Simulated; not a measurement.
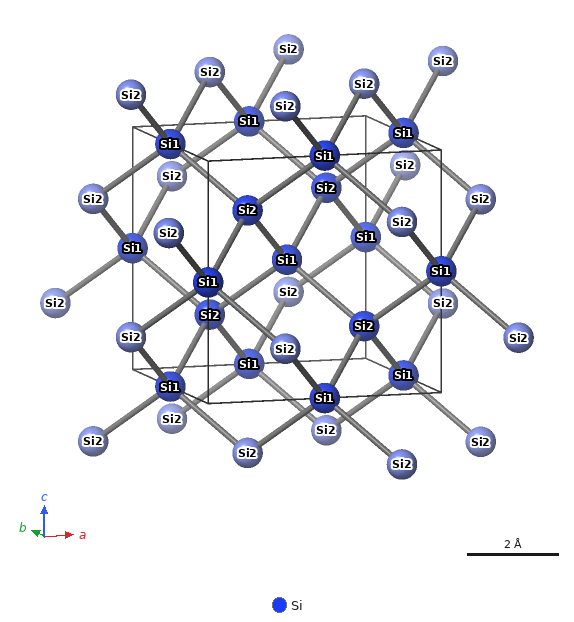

Figure 1. The input geometry (ball-and-stick view of the cell 4 times as large as that of the calculation, set on its symmetry axes, seen slightly off an axis; neighbours outside the cell are drawn fainter; atoms are numbered from 1 in the order of the input). An atom can appear more than once, as a periodic image.

## Si: geometry relaxation

The run: geometry relaxation of Si (Fd-3m, 2 atoms in the cell). Method and program: DFT PBE, scalar-relativistic, plane waves, PAW, no spin polarisation.

The structure derives from an entry of the Crystallography Open Database. Figures and captions count atoms from 1; the log counts them from 0 in places.

The input
```yaml
crystal:
  lattice:
    - [0.0, 2.71547, 2.71547]
    - [2.71547, 0.0, 2.71547]
    - [2.71547, 2.71547, 0.0]
  atoms:
    - { symbol: Si, position: [0.5, 0.5, 0.5] }
    - { symbol: Si, position: [0.75, 0.75, 0.75] }
basis:
  ecutwfc: 420
kpoints:
  mp_grid: { grid: [10, 10, 10] }
hamiltonian:
  xc: pbe
scf:
  occupations: { method: gaussian, width: 0.02 }
output:
  forces: true
  stress: true
  eigenvalues: true
  write_density: true
  write_potential: true
  elf: true
  volumetric_format: npy
relax:
  adjacent_minimum: "off"
  f_tol: 0.005
  max_steps: 80
  cell: { stress_tol: 0.05 }
```

Run on 8 threads of Intel Xeon @ 2.50GHz (Skylake/Cascade Lake), 189 GiB of memory available, shared host.

Launch command:
```bash
dft run input.yaml --threads 8 --pin off --max-ram 20480MiB --backend cpu --events-out ev --progress --plain --runs-dir out
```

What the program printed
```
Engine: dft, x86_64-unknown-linux-gnu
Pseudopotentials: kind: paw
Pseudopotential: Si, paw, valence charge 4, recommended cutoff 420 eV (normal), Si.paw
Functional definition: PBE
  parameter kappa = 0.804
  parameter beta = 0.06672455060314922
  exchange = pbe_x(kappa = kappa, mu = beta*pi^2/3)
  correlation = pbe_c(beta = beta)
Crystal: 2 atoms, lattice volume = 40.047 Å³
Basis set: ecut = 420 eV, 749 PW (Γ), exchange–correlation on 54×54×54 points (8 copies of the dense FFT grid, shifted against one another)
Bands: 8, of which v1, the nominal top of the filled ones, is band 4 counted from 1 (3 counted from 0)
Symmetry: 48 space group operations
Space group: Fd-3m (ITA 227), of the structure as read, at distance tolerance 3.4e-5 Å
k-points: 47 of 1000
Non-local potential: Si, projectors of the file, l = 0: 2, l = 1: 2, l = 2: 2
PAW form: soft (Blöchl's): semilocal exchange-correlation on the pseudo side does not see the compensation charge
PAW one-centre angular grid: Si, 110 points (default); XC on 64 Gauss nodes
Initial density: superposition of atomic densities (neutral atoms: chi_scale 0, normalization atom), corrected by the library's trained network
Initial wavefunctions: pseudopotential atomic-orbital guess
Functional: x = pbe(κ = 0.804, μ = 0.2195149727645171), c = pbe(β = 0.06672455060314922)
SCF iter   1: F=—  HF=-1271.613798 eV  |F-HF|=—  |Δ(HF+E_count)|=         —  Δρ=1.16e-3  dr2=2.91e-4  ethr=1.77e-3  ⟨swp⟩=6.2  Hψ=3412  notcnv=0
preconditioner: auto → none  [insulator: Δε(μ)=0.580 eV  Ē_g=9.477 eV  σ=0.020 eV  W_gap=1.00  n_scr=8 (ndim 8)  ℏωp=16.6 eV  f_vac=0.000  D(μ)=0.00/eV (n_scr^D=0)  ε∞_Penn≈4.1]
SCF iter   2: F=—  HF=-1271.614195 eV  |F-HF|=—  |Δ(HF+E_count)|=   3.96e-4  Δρ=4.81e-4  dr2=4.72e-5  ethr=3.63e-6  ⟨swp⟩=2.1  Hψ=998  notcnv=0
SCF iter   3: F=—  HF=-1271.614241 eV  |F-HF|=—  |Δ(HF+E_count)|=   4.63e-5  Δρ=9.60e-5  dr2=2.34e-6  ethr=5.90e-7  ⟨swp⟩=2.1  Hψ=567  notcnv=0
SCF iter   4: F=—  HF=-1271.614242 eV  |F-HF|=—  |Δ(HF+E_count)|=   1.36e-6  Δρ=2.21e-5  dr2=1.48e-7  ethr=2.92e-8  ⟨swp⟩=2.0  Hψ=564  notcnv=0
iter 5 did not close the SCF: its close was put off for the readings that it lacked (scf_convergence_deferred on its scf_iter line)
SCF iter   5: F=-1271.614243 eV  HF=-1271.614243 eV  |F-HF|=8.32e-10  |Δ(HF+E_count)|=   2.73e-8  Δρ=2.85e-6  dr2=1.53e-9  ethr=1.85e-9  ⟨swp⟩=2.0  Hψ=564  notcnv=0
SCF iter   6: F=-1271.614243 eV  HF=-1271.614243 eV  |F-HF|=5.91e-12  |Δ(HF+E_count)|=  9.68e-10  Δρ=3.90e-7  dr2=3.80e-11  ethr=1.91e-11  ⟨swp⟩=4.2  Hψ=1719  notcnv=0
SCF 1 converged in 6 iterations: F = -1271.614243 eV  dr2 = 3.80e-11
  greatest PAW one-centre occupation: 0.634 electrons in one spin orbital (limit 2), on the Si atom at site 1 (counted from 0), in its partial waves of l = 0
relax step   1: F+E_penalty+E_count = -1271.61424252 eV  Δ(F+E_penalty+E_count) = +0.000e0 eV  max|allowed force component| = 9.252e-18 eV/Å  Δτ_max = 0.0000 Å  P = +2.012 GPa  Ω = 40.047 Å³  (6 SCF iters, dr2 threshold 1.00e-7 eV, accepted)
Crystal: 2 atoms, lattice volume = 40.701 Å³
Basis set: ecut = 420 eV, 821 PW (Γ), exchange–correlation on 54×54×54 points (8 copies of the dense FFT grid, shifted against one another)
Initial density: handed on by an earlier stage of this run
Initial wavefunctions: those handed on with the density
iter 1 solved again at ethr=5.99e-6 eV; its pass at ethr=3.10e-3 eV (dr2=4.79e-4 eV) is discarded
SCF iter   1: F=—  HF=-1271.619344 eV  |F-HF|=—  |Δ(HF+E_count)|=         —  Δρ=9.29e-4  dr2=4.94e-4  ethr=5.99e-6  ⟨swp⟩=2.8  Hψ=3549  notcnv=0
preconditioner: auto → none  [insulator: Δε(μ)=0.600 eV  Ē_g=9.397 eV  σ=0.020 eV  W_gap=1.00  n_scr=8 (ndim 8)  ℏωp=16.5 eV  f_vac=0.000  D(μ)=0.00/eV (n_scr^D=0)  ε∞_Penn≈4.1]
SCF iter   2: F=—  HF=-1271.619217 eV  |F-HF|=—  |Δ(HF+E_count)|=   1.28e-4  Δρ=3.70e-4  dr2=7.00e-5  ethr=5.99e-6  ⟨swp⟩=1.4  Hψ=417  notcnv=0
SCF iter   3: F=—  HF=-1271.619198 eV  |F-HF|=—  |Δ(HF+E_count)|=   1.81e-5  Δρ=4.07e-5  dr2=4.97e-7  ethr=8.75e-7  ⟨swp⟩=2.1  Hψ=564  notcnv=0
SCF iter   4: F=-1271.619199 eV  HF=-1271.619199 eV  |F-HF|=1.17e-8  |Δ(HF+E_count)|=   5.09e-7  Δρ=4.06e-6  dr2=5.15e-9  ethr=2.50e-9  ⟨swp⟩=9.1  Hψ=2762  notcnv=0
SCF 2 converged in 4 iterations: F = -1271.619199 eV  dr2 = 5.15e-9
  greatest PAW one-centre occupation: 0.633 electrons in one spin orbital (limit 2), on the Si atom at site 1 (counted from 0), in its partial waves of l = 0
relax step   2: F+E_penalty+E_count = -1271.61919901 eV  Δ(F+E_penalty+E_count) = -4.956e-3 eV  max|allowed force component| = 5.204e-17 eV/Å  Δτ_max = 0.0000 Å  P = +0.482 GPa  Ω = 40.701 Å³  energy of the carried Pulay correction = -9.210e-5 eV  (4 SCF iters, dr2 threshold 2.00e-7 eV, accepted)
Crystal: 2 atoms, lattice volume = 40.911 Å³
iter 1 solved again at ethr=5.97e-7 eV; its pass at ethr=3.10e-3 eV (dr2=4.77e-5 eV) is discarded
SCF iter   1: F=—  HF=-1271.619514 eV  |F-HF|=—  |Δ(HF+E_count)|=         —  Δρ=2.93e-4  dr2=4.95e-5  ethr=5.97e-7  ⟨swp⟩=2.2  Hψ=3435  notcnv=0
preconditioner: auto → none  [insulator: Δε(μ)=0.614 eV  Ē_g=9.374 eV  σ=0.020 eV  W_gap=1.00  n_scr=8 (ndim 8)  ℏωp=16.4 eV  f_vac=0.000  D(μ)=0.00/eV (n_scr^D=0)  ε∞_Penn≈4.1]
SCF iter   2: F=—  HF=-1271.619497 eV  |F-HF|=—  |Δ(HF+E_count)|=   1.65e-5  Δρ=1.17e-4  dr2=7.08e-6  ethr=5.97e-7  ⟨swp⟩=1.3  Hψ=416  notcnv=0
SCF iter   3: F=-1271.619496 eV  HF=-1271.619496 eV  |F-HF|=4.76e-8  |Δ(HF+E_count)|=   1.13e-6  Δρ=1.30e-5  dr2=5.10e-8  ethr=2.50e-9  ⟨swp⟩=6.8  Hψ=2396  notcnv=0
SCF 3 converged in 3 iterations: F = -1271.619496 eV  dr2 = 5.10e-8
relax step   3: F+E_penalty+E_count = -1271.61949604 eV  Δ(F+E_penalty+E_count) = -2.970e-4 eV  max|allowed force component| = 5.551e-17 eV/Å  Δτ_max = 0.0000 Å  P = +0.016 GPa  Ω = 40.911 Å³  energy of the carried Pulay correction = -1.214e-4 eV  (3 SCF iters, dr2 threshold 2.00e-7 eV, accepted)
Initial wavefunctions: pseudopotential atomic-orbital guess (no wavefunctions were taken with the density)
iter 1 solved again at ethr=9.39e-8 eV; its pass at ethr=3.10e-3 eV (dr2=7.51e-6 eV) is discarded
SCF iter   1: F=—  HF=-1271.619626 eV  |F-HF|=—  |Δ(HF+E_count)|=         —  Δρ=1.84e-5  dr2=5.79e-8  ethr=9.39e-8  ⟨swp⟩=3.0  Hψ=4571  notcnv=0
preconditioner: auto → none  [insulator: Δε(μ)=0.616 eV  Ē_g=9.375 eV  σ=0.020 eV  W_gap=1.00  n_scr=8 (ndim 8)  ℏωp=16.4 eV  f_vac=0.000  D(μ)=0.00/eV (n_scr^D=0)  ε∞_Penn≈4.1]
SCF iter   2: F=—  HF=-1271.619622 eV  |F-HF|=—  |Δ(HF+E_count)|=   3.99e-6  Δρ=9.52e-6  dr2=1.64e-8  ethr=7.24e-10  ⟨swp⟩=2.4  Hψ=567  notcnv=0
SCF iter   3: F=—  HF=-1271.619623 eV  |F-HF|=—  |Δ(HF+E_count)|=   6.69e-8  Δρ=5.10e-7  dr2=5.94e-11  ethr=2.04e-10  ⟨swp⟩=2.1  Hψ=560  notcnv=0
SCF iter   4: F=-1271.619623 eV  HF=-1271.619623 eV  |F-HF|=1.21e-11  |Δ(HF+E_count)|=  7.94e-11  Δρ=1.69e-7  dr2=4.97e-12  ethr=1.00e-12  ⟨swp⟩=6.1  Hψ=1514  notcnv=0
SCF 4 converged in 4 iterations: F = -1271.619623 eV  dr2 = 4.97e-12
relax step   4: F+E_penalty+E_count = -1271.61962250 eV  Δ(F+E_penalty+E_count) = -1.265e-4 eV  max|allowed force component| = 6.476e-17 eV/Å  Δτ_max = 0.0000 Å  P = +0.022 GPa  Ω = 40.911 Å³  stress off target by 2.24e-2 GPa  SCF on the basis re-selected at this cell (its energy is not comparable with the rows above)  (4 SCF iters)
```

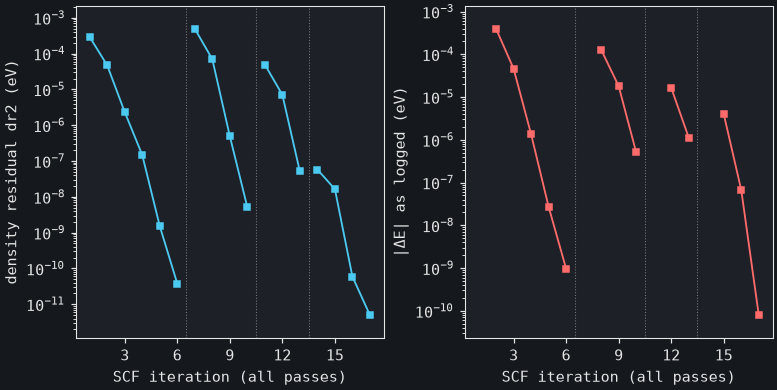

Figure 2. Convergence of the self-consistent field: density residual dr2 and size of the energy change against the SCF iteration. The dotted lines part the SCF passes of the relaxation: geometry steps, rejected trials and re-solves on a re-selected basis. The passes take 6, 4, 3 and 4 iterations.

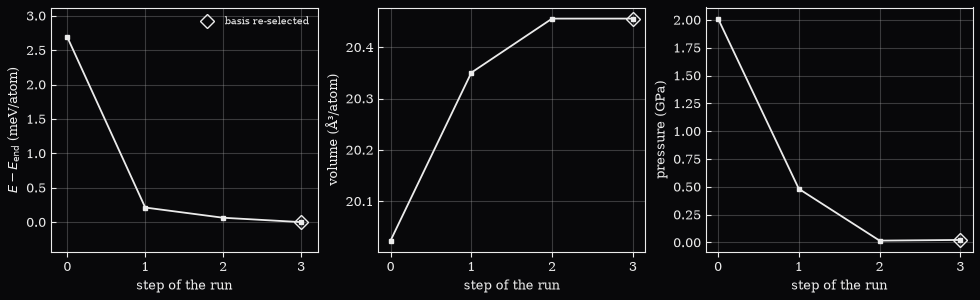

Figure 3. Progress of the relaxation, step by step (the first geometry is step 0 here and step 1 in the log).

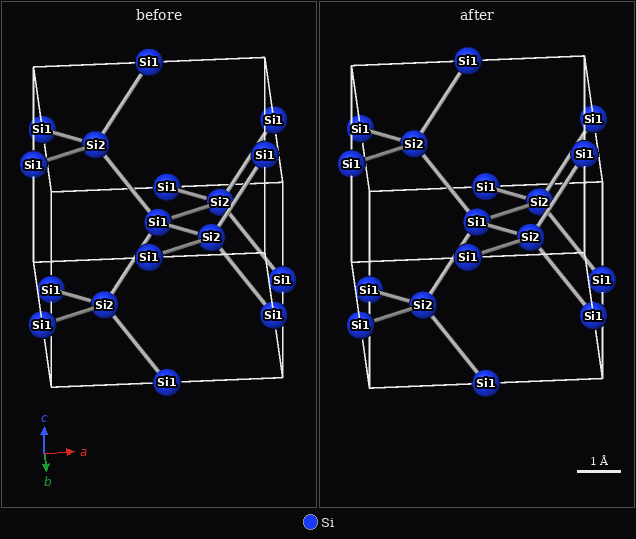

Figure 4. Before (left) and after (right) the relaxation, at one scale (ball-and-stick view of the cell 4 times as large as that of the calculation, set on its symmetry axes, seen at an oblique angle). No atom moves by more than 0.005 Å relative to the cell. The drawn cell changes as follows: a = b = c 5.431 → 5.470 Å (+0.7 %); the volume changes by +2.2 %. Distances before and after: Si1–Si2 2.352 → 2.368 Å. The space group stays Fd-3m (No. 227). Over 2 geometry steps the energy falls by 2.6 meV per atom. All forces vanish by symmetry, so only the cell relaxes. Pressure: 2.01 GPa at the start and 0.02 GPa at the end. A last SCF at the same geometry on a re-selected plane-wave basis shifts the energy by −0.1 meV per atom. (Atoms are counted from 1 in the order of the input.)

```
basis re-selected at this cell: Δ(F+E_penalty+E_count) = -1.265e-4 eV, ΔP = +0.006 GPa vs the last step (what re-selecting the basis moved, of the pressure what is left beyond the Pulay correction that the steps carried, after the strain that the cell walked since its last selection, with what the two solves' SCF thresholds leave and, on support functions, any second-order correction that the steps lacked; it is no measure of the basis error at this ecutwfc). This SCF's stress stands 2.24e-2 GPa from its target on what of the cell is left free (relax.cell.stress_tol is 5.00e-2 GPa) and its largest allowed force component is 6.48e-17 eV/Å (relax.f_tol is 5.00e-3 eV/Å): within both
SCF converged after 4 iterations
Free energy (F): -1271.619623 eV
Harris-Foulkes:  -1271.619623 eV  (|F-HF|=1.21e-11)
Internal energy: -1271.619623 eV  (E = F + TS)
E sigma→0 (E₀):  -1271.619623 eV
Fermi energy:    6.313637 eV
--- Per-component energies (eV) ---
  E_band       = 8.029797
  E_kinetic    = 80.145702
  E_local      = -56.136871  (includes V_loc(G=0)·N_el)
  E_nonlocal   = 51.751524
  E_hartree    = 15.175027
  E_xc         = -110.124814
  E_vxc        = -93.156752  (∫ρ·V_xc dr)
  E_paw        = -1025.530455  (= ΣΔE_a)
  E_vpaw       = -4.923873  (= ΣTr[D̂ρ^β])
  E_aug_tail   = 0.000013  (compensation charges beyond the density's cutoff)
  E_ewald      = -226.899747
  E_smearing   = -0.000000  (= −TS)
  E_closure    = -0.000000  (closes the sum)
  Σ components = -1271.619623   (vs F -1271.619623, Δ=0.00e0)
--- Forces (eV/Å), atoms counted from 1 ---
  atom   1  Si     0.00000000    -0.00000000    -0.00000000
  atom   2  Si    -0.00000000    -0.00000000     0.00000000
  max |Σ_I F_I| component: 1.85e-17 eV/Å
--- Stress (GPa, compression-positive) ---
        0.022444       0.000000      -0.000000
        0.000000       0.022444       0.000000
       -0.000000       0.000000       0.022444
  P = ⅓ Tr σ = 0.0224 GPa (0.224 kbar)
--- Band table (eV; the first three rows and the last of 47) ---
  k-point 0: bands = ["-5.8091", "6.0057", "6.0057", "6.0057", "8.5576", "8.5576", "8.5576", "9.1241"]
  k-point 1: bands = ["-5.6806", "4.8621", "5.8116", "5.8116", "8.5216", "8.8434", "8.8434", "10.0978"]
  k-point 2: bands = ["-5.3013", "3.0220", "5.4374", "5.4374", "8.1510", "9.3454", "9.3454", "11.8734"]
  k-point 46: bands = ["-1.6043", "-1.6043", "2.3200", "2.3200", "9.4288", "9.4288", "11.8615", "11.8615"]
--- Relaxed structure (3 steps of the walk, 3 accepted, 1 SCFs on fresh bases) ---
  F+E_penalty+E_count = -1271.61962250 eV   max|allowed force component| = 6.476e-17 eV/Å   (the final SCF, on the basis selected at the relaxed cell)
  cell:  # Å, volume = 40.9115 Å³
    - [-1.5445346474714757e-34, 2.7348812145246852, 2.7348812145246852]
    - [2.7348812145246852, 1.75153413630786e-35, 2.7348812145246852]
    - [2.7348812145246852, 2.7348812145246852, -8.279979553455334e-35]
  atoms:
    - { symbol: Si, position: [0.5, 0.5, 0.5] }
    - { symbol: Si, position: [0.7499999999999999, 0.7499999999999999, 0.7499999999999999] }
```

Trajectory as extended XYZ (Å, eV, eV/Å), 4 frames, from step=1 to step=4
```
2
Lattice="0.0000 2.7155 2.7155 2.7155 0.0000 2.7155 2.7155 2.7155 0.0000" Properties=species:S:1:pos:R:3:forces:R:3 step=1 energy=-1271.61424 pressure_GPa=2.01
Si    2.7155    2.7155    2.7155    0.0000   0.0000   0.0000
Si    4.0732    4.0732    4.0732    0.0000   0.0000   0.0000
2
Lattice="0.0000 2.7302 2.7302 2.7302 0.0000 2.7302 2.7302 2.7302 0.0000" Properties=species:S:1:pos:R:3:forces:R:3 step=2 energy=-1271.61920 pressure_GPa=0.48
Si    2.7302    2.7302    2.7302    0.0000   0.0000   0.0000
Si    4.0953    4.0953    4.0953    0.0000   0.0000   0.0000
2
Lattice="0.0000 2.7349 2.7349 2.7349 0.0000 2.7349 2.7349 2.7349 0.0000" Properties=species:S:1:pos:R:3:forces:R:3 step=3 energy=-1271.61950 pressure_GPa=0.02
Si    2.7349    2.7349    2.7349    0.0000   0.0000   0.0000
Si    4.1023    4.1023    4.1023    0.0000   0.0000   0.0000
2
Lattice="0.0000 2.7349 2.7349 2.7349 0.0000 2.7349 2.7349 2.7349 0.0000" Properties=species:S:1:pos:R:3:forces:R:3 step=4 energy=-1271.61962 pressure_GPa=0.02
Si    2.7349    2.7349    2.7349    0.0000   0.0000   0.0000
Si    4.1023    4.1023    4.1023    0.0000   0.0000   0.0000
```

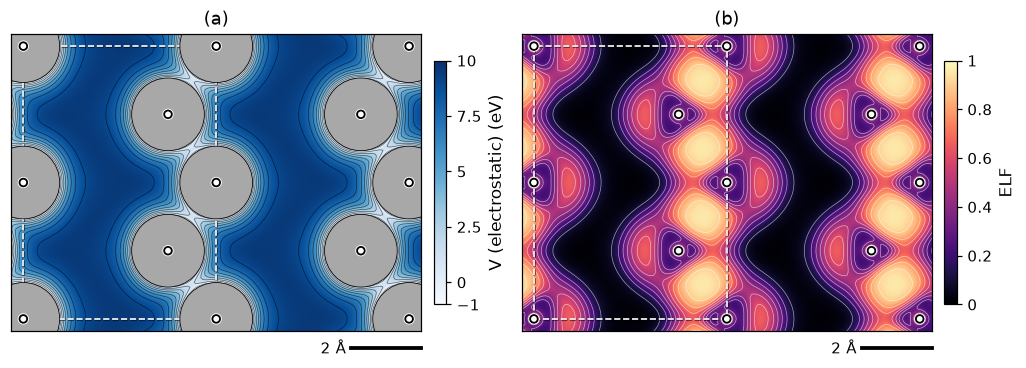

Figure 5. (a) electrostatic potential (local pseudopotential plus Hartree) felt by an electron; (b) ELF on the (110) plane of the conventional cell. Circles mark the nuclei in the plane (Si). Grey discs, where drawn, cover atomic cores. Outside the cores the potential energy rises away from the atoms and is highest about 2.4 Å from the nearest atoms; outside the discs it spans about 10 eV, and its zero is arbitrary. The plotted fields are those of the smooth pseudo-waves, so they aren't physical inside the PAW spheres.

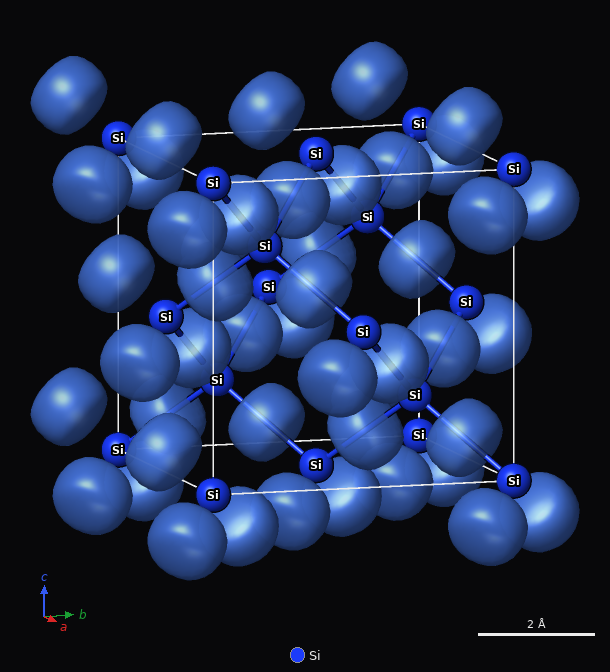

Figure 6. Isosurface of the electron localisation function at 0.8 (blue), seen slightly off an axis. Only the valence region is drawn (cores and ρ < 0.01 e/Å³ removed). Sticks mark near contacts. The outline is the cell set on symmetry axes. The ELF exceeds this value in 16 regions between bonded Si–Si atoms (shared pairs), counted in one cell of 8 atoms.

Key numbers

- outcome: converged
- space group (tolerance 0.01 Å): Fd-3m (227)
- electrons treated: 8
- free energy: −1271.6196 eV
- Fermi energy: 6.314 eV
- gap on the k-point mesh: 0.62 eV
- pressure: 0.02 GPa
- final volume: 40.91 Å³
- largest force (length of the vector) at the end: under 0.001 eV/Å
- final cell: a = 3.868 Å, b = 3.868 Å, c = 3.868 Å, α = 60.00°, β = 60.00°, γ = 60.00°
- wall time: 2.7 s (CPU time 12 s)
- peak memory: 0.36 GiB
